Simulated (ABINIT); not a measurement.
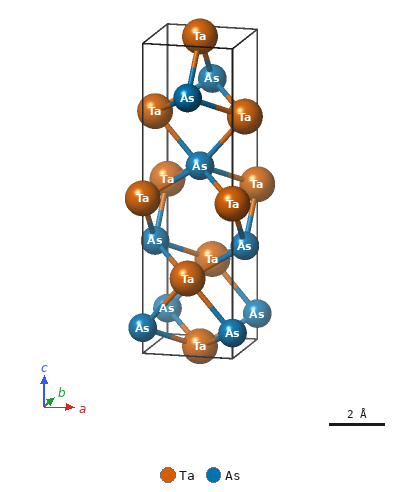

Figure 1. The input geometry (ball-and-stick view of the cell 2 times as large as that of the calculation, set on its symmetry axes, seen slightly off an axis). An atom can appear more than once, as a periodic image. Near neighbours in the periodic cell (some may lie outside the picture): Ta has 6 As at 2.61 to 2.62 Å; As has 6 Ta at 2.61 to 2.62 Å.

**Run report: TaAs, geometry relaxation (part 1 of 4)**

- system: TaAs (I4₁md, 4 atoms in the cell)
- method: Kohn-Sham DFT of a periodic cell, LDA, JTH PAW LDA v2.0, no spin polarisation (ABINIT 10.8.3)

The structure derives from a Materials Project entry.

What the program printed:
```
.Version 10.8.3 of ABINIT
 Symmetries : space group I4_1 m d (#109); Bravais tI (body-center tetrag.)
================================================================================
 Values of the parameters that define the memory need of the present run
     intxc =       0    ionmov =       2      iscf =      17    lmnmax =      18
     lnmax =       6     mgfft =      54  mpssoang =       3    mqgrid =    3001
     natom =       4  nloc_mem =       2    nspden =       1   nspinor =       1
    nsppol =       1      nsym =       8    n1xccc =       1    ntypat =       2
    occopt =       3   xclevel =       1
       mpw =        2362          nfft =      157464          nkpt =          30
 PAW method is used; the additional fine FFT grid is defined by:
   mgfftf=        72    nfftf =    373248
================================================================================
================================================================================

--------------------------------------------------------------------------------
------------- Echo of variables that govern the present computation ------------
--------------------------------------------------------------------------------
 -outvars: echo values of preprocessed input variables --------
            acell      1.2005639978E+01  1.2005639978E+01  1.2005639978E+01 Bohr
              amu      1.80947900E+02  7.49215900E+01
          chkprim           0
      chksymtnons           0
          dilatmx      1.08000000E+00
             ecut      1.90000000E+01 Hartree
           ecutsm      5.00000000E-01 Hartree
           enunit           1
           ionmov           2
              ixc           7
         kptrlatt        6    0    0      0    6    0      0    0    6
          kptrlen      3.90450683E+01
            natom           4
            nband          34
            ngfft          54      54      54
          ngfftdg          72      72      72
             nkpt          30
            nstep         100
             nsym           8
            ntime          60
           ntypat           2
           occopt           3
          optcell           2
        pawecutdg      3.80000000E+01 Hartree
           prtden           0
        prtebands           0
           prteig           0
            prtwf           0
            rprim     -2.7101892930E-01  2.7101892930E-01  9.2363276250E-01
                       2.7101892930E-01 -2.7101892930E-01  9.2363276250E-01
                       2.7101892930E-01  2.7101892930E-01 -9.2363276250E-01
          spgroup         109
           tolmxf      1.00000000E-04
           tolsym      1.00000000E-06
           tolvrs      1.00000000E-09
           tsmear      1.83747000E-03 Hartree
            typat      1  1  2  2
           useylm           1
           xangst     -1.2176748481E-16  1.7316333651E-16  5.8675577688E+00
                       1.7218133611E+00  0.0000000000E+00  2.9335870027E+00
                       1.1224381219E-17 -2.7299293112E-18  9.6976089769E-01
                      -1.1750094465E-16  1.7218133611E+00  3.9037316638E+00
            xcart     -2.3010719732E-16  3.2723128105E-16  1.1088077211E+01
                       3.2537556925E+00  0.0000000000E+00  5.5436760017E+00
                       2.1211006437E-17 -5.1588187413E-18  1.8325825042E+00
                      -2.2204460493E-16  3.2537556925E+00  7.3769837136E+00
             xred      4.9996730000E-01  4.9996730000E-01  1.4924919524E-17
                       2.4996730000E-01  7.4996730000E-01  5.0000000000E-01
                       8.2632120000E-02  8.2632120000E-02  2.4667168055E-18
                       8.3263212000E-01  3.3263212000E-01  5.0000000000E-01
            znucl       73.00000   33.00000

================================================================================

 chkinp: Checking input parameters for consistency.

================================================================================
== DATASET  1 ==================================================================

--- !DatasetInfo
iteration_state: {dtset: 1, }
dimensions: {natom: 4, nkpt: 30, mband: 34, nsppol: 1, nspinor: 1, nspden: 1, mpw: 2362, }
cutoff_energies: {ecut:  19.0, pawecutdg:  38.0, }
electrons: {nelect:   5.60000000E+01, charge:   0.00000000E+00, occopt:   3.00000000E+00, tsmear:   1.83747000E-03, }
meta: {optdriver: 0, ionmov: 2, optcell: 2, iscf: 17, paral_kgb: 0, }
...

 Exchange-correlation functional for the present dataset will be:
  LDA: Perdew-Wang 92 LSD fit to Ceperley-Alder data - ixc=7
  J.P.Perdew and Y.Wang, PRB 45, 13244 (1992)

 Real(R)+Recip(G) space primitive vectors, cartesian coordinates (Bohr,Bohr^-1):
 R(1)= -3.2537557  3.2537557 11.0888024  G(1)=  0.0000000  0.1536686  0.0450905
 R(2)=  3.2537557 -3.2537557 11.0888024  G(2)=  0.1536686  0.0000000  0.0450905
 R(3)=  3.2537557  3.2537557-11.0888024  G(3)=  0.1536686  0.1536686  0.0000000
 Unit cell volume ucvol=  4.6958533E+02 bohr^3
 Angles (23,13,12)=  1.48550184E+02  1.48550184E+02  4.50738359E+01 degrees

 Coarse grid specifications (used for wave-functions):

 getcut: wavevector=  0.0000  0.0000  0.0000  ngfft=  54  54  54
         ecut(hartree)=     22.162   => boxcut(ratio)=   2.12249

 Fine grid specifications (used for densities):

 getcut: wavevector=  0.0000  0.0000  0.0000  ngfft=  72  72  72
         ecut(hartree)=     44.323   => boxcut(ratio)=   2.00160

--- Pseudopotential description ------------------------------------------------
- pspini: atom type   1  psp file is ./Ta.LDA_PW-JTH.xml
 Pseudopotential format is: paw10
 basis_size (lnmax)=  6 (lmn_size= 18), orbitals=   0   0   1   1   2   2
 Spheres core radius: rc_sph= 2.41973345
 Shapefunction is SIN type: shapef(r)=[sin(pi*r/rshp)/(pi*r/rshp)]**2
 Radius for shape functions =  2.11065461
 Compensation charge density is not taken into account in XC energy/potential

- pspini: atom type   2  psp file is ./As.LDA_PW-JTH.xml
 Pseudopotential format is: paw10
 basis_size (lnmax)=  6 (lmn_size= 18), orbitals=   0   0   1   1   2   2
 Spheres core radius: rc_sph= 2.10391912
 Shapefunction is BESSEL type: shapef(r,l)=aa(1,l)*jl(q(1,l)*r)+aa(2,l)*jl(q(2,l)*r)
 Radius for shape functions =  1.70360438
 Compensation charge density is not taken into account in XC energy/potential

   1.09526950E+04                                ecore*ucvol(ha*bohr**3)
--------------------------------------------------------------------------------

================================================================================

=== [ionmov= 2] Broyden-Fletcher-Goldfarb-Shanno method (forces)
================================================================================

--- Iteration: ( 1/60) Internal Cycle: (1/1)
--------------------------------------------------------------------------------

---SELF-CONSISTENT-FIELD CONVERGENCE--------------------------------------------

--- !BeginCycle
iteration_state: {dtset: 1, itime: 1, icycle: 1, }
solver: {iscf: 17, nstep: 100, nline: 4, wfoptalg: 10, }
tolerances: {tolvrs: 1.00E-09, }
...

     iter   Etot(hartree)      deltaE(h)  residm     nres2
 ETOT  1  -341.04797260184    -3.410E+02 2.239E+01 2.770E+01
 ETOT  2  -346.94965486777    -5.902E+00 8.872E-02 6.052E+01
 ETOT  3  -346.88221642275     6.744E-02 6.332E-02 1.847E+01
 ETOT  4  -346.84887313193     3.334E-02 1.869E-02 1.972E+00
 ETOT  5  -346.85267544061    -3.802E-03 6.574E-03 1.208E+00
 ETOT  6  -346.85110576132     1.570E-03 4.679E-03 1.014E-02
 ETOT  7  -346.85141391661    -3.082E-04 3.747E-03 4.201E-03
 ETOT  8  -346.85141490082    -9.842E-07 4.437E-03 3.575E-03
 ETOT  9  -346.85141095669     3.944E-06 4.425E-03 1.004E-04
 ETOT 10  -346.85141261358    -1.657E-06 1.616E-03 4.613E-05
 ETOT 11  -346.85141263733    -2.375E-08 1.968E-03 8.652E-06
 ETOT 12  -346.85141263335     3.983E-09 5.532E-04 5.613E-07
 ETOT 13  -346.85141263333     1.972E-11 1.087E-03 2.152E-07
 ETOT 14  -346.85141263309     2.385E-10 3.525E-04 2.695E-09
 ETOT 15  -346.85141263312    -3.030E-11 6.436E-04 2.573E-10

 At SCF step   15       nres2   =  2.57E-10 < tolvrs=  1.00E-09 =>converged.

 Cartesian components of stress tensor (hartree/bohr^3)
  sigma(1 1)=  2.60063010E-04  sigma(3 2)=  0.00000000E+00
  sigma(2 2)=  2.60063010E-04  sigma(3 1)=  0.00000000E+00
  sigma(3 3)=  2.41177925E-04  sigma(2 1)=  0.00000000E+00

--- !ResultsGS
iteration_state: {dtset: 1, itime: 1, icycle: 1, }
comment   : Summary of ground state results
lattice_vectors:
- [ -3.2537557,   3.2537557,  11.0888024, ]
- [  3.2537557,  -3.2537557,  11.0888024, ]
- [  3.2537557,   3.2537557, -11.0888024, ]
lattice_lengths: [  12.00564,   12.00564,   12.00564, ]
lattice_angles: [148.550, 148.550,  45.074, ] # degrees, (23, 13, 12)
lattice_volume:   4.6958533E+02
convergence: {deltae: -3.030E-11, res2:  2.573E-10, residm:  6.436E-04, diffor: null, }
etotal    :  -3.46851413E+02
entropy   :   0.00000000E+00
fermie    :   1.90618474E-01
cartesian_stress_tensor: # hartree/bohr^3
- [  2.60063010E-04,   0.00000000E+00,   0.00000000E+00, ]
- [  0.00000000E+00,   2.60063010E-04,   0.00000000E+00, ]
- [  0.00000000E+00,   0.00000000E+00,   2.41177925E-04, ]
pressure_GPa:  -7.4661E+00
xred      :
- [  4.9997E-01,   4.9997E-01,   1.4925E-17, Ta]
- [  2.4997E-01,   7.4997E-01,   5.0000E-01, Ta]
- [  8.2632E-02,   8.2632E-02,   2.4667E-18, As]
- [  8.3263E-01,   3.3263E-01,   5.0000E-01, As]
cartesian_forces: # hartree/bohr
- [  8.73911217E-20,  -1.29449313E-19,   4.82317000E-04, ]
- [ -1.79181363E-19,  -1.79181363E-19,   4.82317000E-04, ]
- [  1.54315338E-19,   1.54315338E-19,  -4.82317000E-04, ]
- [ -6.25250968E-20,   1.54315338E-19,  -4.82317000E-04, ]
force_length_stats: {min:   4.82317000E-04, max:   4.82317000E-04, mean:   4.82317000E-04, }
...

 Integrated electronic density in atomic spheres:
 ------------------------------------------------
 Atom  Sphere_radius  Integrated_density
    1        2.41973         10.58181493
    2        2.41973         10.58181493
    3        2.10392         12.84077972
    4        2.10392         12.84077972

---OUTPUT-----------------------------------------------------------------------

 Cartesian coordinates (xcart) [bohr]
 -2.30107197323163E-16  3.27231281047656E-16  1.10880772110595E+01
  3.25375569248014E+00  0.00000000000000E+00  5.54367600169065E+00
  2.12110064368041E-17 -5.15881874130421E-18  1.83258250424284E+00
 -2.22044604925031E-16  3.25375569248014E+00  7.37698371361168E+00
 Reduced coordinates (xred)
  4.99967300000000E-01  4.99967300000000E-01  1.49249195243759E-17
  2.49967300000000E-01  7.49967300000000E-01  5.00000000000000E-01
  8.26321200000000E-02  8.26321200000000E-02  2.46671680553623E-18
  8.32632120000000E-01  3.32632120000000E-01  5.00000000000000E-01
 Cartesian forces (fcart) [Ha/bohr]; max,rms= 4.82317E-04 2.78466E-04 (free atoms)
  8.73911217083342E-20 -1.29449312788767E-19  4.82316999958287E-04
 -1.79181362511360E-19 -1.79181362511360E-19  4.82316999958287E-04
  1.54315337650064E-19  1.54315337650064E-19 -4.82316999958287E-04
 -6.25250968470373E-20  1.54315337650064E-19 -4.82316999958287E-04
 Gradient of E wrt nuclear positions in reduced coordinates (gred)
 -5.34831791573575E-03 -5.34831791573575E-03  5.34831791573575E-03
 -5.34831791573575E-03 -5.34831791573575E-03  5.34831791573575E-03
  5.34831791573575E-03  5.34831791573575E-03 -5.34831791573575E-03
  5.34831791573575E-03  5.34831791573575E-03 -5.34831791573575E-03
 Scale of Primitive Cell (acell) [bohr]
  1.20056399783000E+01  1.20056399783000E+01  1.20056399783000E+01
 Real space primitive translations (rprimd) [bohr]
 -3.25375569248014E+00  3.25375569248014E+00  1.10888024187377E+01
  3.25375569248014E+00 -3.25375569248014E+00  1.10888024187377E+01
  3.25375569248014E+00  3.25375569248014E+00 -1.10888024187377E+01
 Unitary Cell Volume (ucvol) [Bohr^3]=  4.69585327260227E+02
 Angles (23,13,12)= [degrees]
  1.48550183859255E+02  1.48550183859255E+02  4.50738359308784E+01
 Lengths [Bohr]
  1.20056399785474E+01  1.20056399785474E+01  1.20056399785474E+01
 Stress tensor in cartesian coordinates (strten) [Ha/bohr^3]
  2.60063010401060E-04  0.00000000000000E+00  0.00000000000000E+00
  0.00000000000000E+00  2.60063010401025E-04  0.00000000000000E+00
  0.00000000000000E+00  0.00000000000000E+00  2.41177924869301E-04
 Total energy (etotal) [Ha]= -3.46851412633118E+02

--- Iteration: ( 2/60) Internal Cycle: (1/1)
--------------------------------------------------------------------------------

---SELF-CONSISTENT-FIELD CONVERGENCE--------------------------------------------

--- !BeginCycle
iteration_state: {dtset: 1, itime: 2, icycle: 1, }
solver: {iscf: 17, nstep: 100, nline: 4, wfoptalg: 10, }
tolerances: {tolvrs: 1.00E-09, }
...

     iter   Etot(hartree)      deltaE(h)  residm     nres2
 ETOT  1  -346.86931863366    -3.469E+02 1.589E+05 1.257E+01
 ETOT  2  -346.85519989256     1.412E-02 4.654E+01 5.882E-01
 ETOT  3  -346.85356067418     1.639E-03 6.892E+00 1.580E-01
 ETOT  4  -346.85339527687     1.654E-04 6.733E+00 1.160E-02
 ETOT  5  -346.85339298457     2.292E-06 5.584E+00 3.569E-04
 ETOT  6  -346.85339719202    -4.207E-06 1.349E-01 9.406E-05
 ETOT  7  -346.85339751679    -3.248E-07 1.820E-03 1.994E-05
 ETOT  8  -346.85339751396     2.822E-09 9.247E-04 8.972E-07
 ETOT  9  -346.85339751852    -4.553E-09 6.508E-04 1.719E-07
 ETOT 10  -346.85339752137    -2.856E-09 2.548E-05 8.828E-08
 ETOT 11  -346.85339752192    -5.477E-10 2.337E-05 1.350E-08
 ETOT 12  -346.85339752197    -4.559E-11 1.454E-05 2.038E-09
 ETOT 13  -346.85339752197    -2.387E-12 2.364E-05 9.255E-10

 At SCF step   13       nres2   =  9.25E-10 < tolvrs=  1.00E-09 =>converged.

 Cartesian components of stress tensor (hartree/bohr^3)
  sigma(1 1)=  1.13780487E-04  sigma(3 2)=  0.00000000E+00
  sigma(2 2)=  1.13780487E-04  sigma(3 1)=  0.00000000E+00
  sigma(3 3)=  1.18978113E-04  sigma(2 1)=  0.00000000E+00
```

Time and hardware: the LDA cell relaxation behind this (4 atoms in its input) needed 26 min of wall time on one thread of Arm Neoverse V1. The command was `abinit run.abi > log 2>&1`. The host was shared, so the time is rough.
